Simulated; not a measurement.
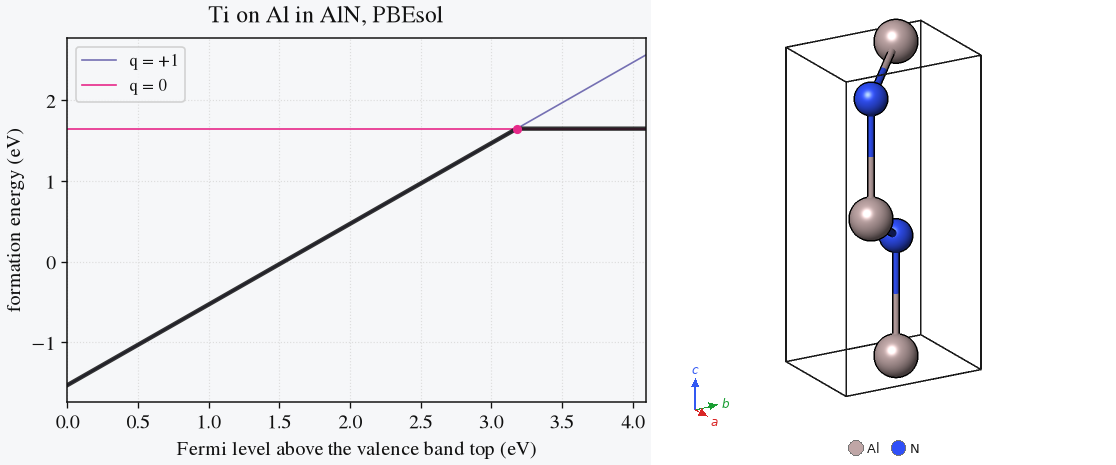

Plotted: formation energy of each charge state against the Fermi level for Ti on Al in AlN. The thick line follows the lowest charge state; the axis spans the host's computed gap. The cell is drawn beside the plot.

Cell as given: a = 3.114 Å, b = 3.114 Å, c = 4.984 Å, α = 90.00°, β = 90.00°, γ = 120.00°; 4 atoms.

Calculation: plane-wave DFT with PAW datasets, no spin-orbit coupling: charge states of a defect in a supercell, each relaxed, energies with the Fermi level at the host's valence band top, point-charge and alignment terms added, levels over that top; states with a carrier in a band of the host get no energy and no level, and a charge is named only where none of them lies lower; host gap over the whole zone. Level: PBEsol.

host atoms in supercell 36; wave cutoff 420 eV; k mesh 2×2×2; k shift (0.5, 0.5, 0.5) (mesh steps); xc grid 2; gaussian smearing 0.02 eV; start displacement 0 Å; electrons started on no chosen atoms; host gap 4.095 eV.

### Where do the charge transition levels lie?

The stable charge changes at 3.18 eV (+1/0) above the valence band top.

### Which charge is stable in p-type, intrinsic and n-type conditions?

Of the charges run, the lowest is +1 at the valence band top, +1 at mid-gap and 0 at the conduction band bottom, 4.09 eV higher.

### What is the formation energy at mid-gap?

With the Fermi level at mid-gap the formation energy is 0.5 eV against the elements' standard states.

Keep in mind: no random start, atoms held to the supercell's symmetry; small supercell.

Wall-clock times with 36 atoms in the input: PBEsol single point, 2.3 s; PBEsol relaxation (2 runs), 12 to 27 s each. They ran on 8 threads of Arm Neoverse V1. Launch command: `dft run input.yaml --threads 8 --pin off --max-ram 16384MiB --backend cpu --events-out ev --progress --plain --runs-dir out`. The times give a sense of scale, and aren't a controlled comparison. The machines were shared, so the times are rough. The program was a development build.
